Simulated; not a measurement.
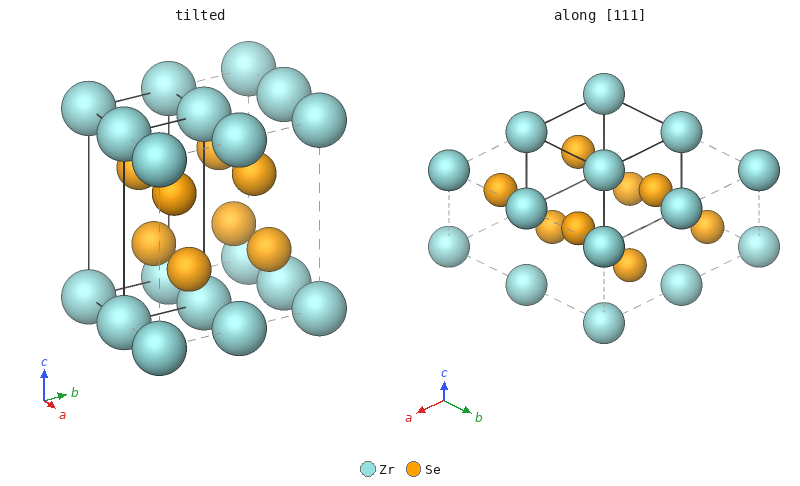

The image is a spheres-only drawing of a crystal, viewed slightly off an axis and along [111]. The solid box is one conventional unit cell, and 2×2×1 cells are shown.

- Chemical formula ZrSe₂.
- Space group P-3m1 (No. 164), lattice primitive hexagonal.
- The arrangement is known as cadmium iodide (CdI₂, 1T) type.
- Content of the cell: 1 Zr, 2 Se (Z = 1).
- Zr is linked to six Se in an octahedral arrangement. Each Se has three Zr in a trigonal pyramidal arrangement. Some metal-metal contacts may not be counted.

The structure comes from a structure listed in the Materials Project. The final geometry of a relaxation with the program, DFT, PBEsol, plane waves, PAW is shown.

The PBEsol relaxation behind this (3 atoms in its input) needed 6.6 s of wall time on 2 threads of AMD EPYC 7R13 (Zen 3), with a peak memory of 0.62 GiB. The host was shared with other jobs. The program was a development build.
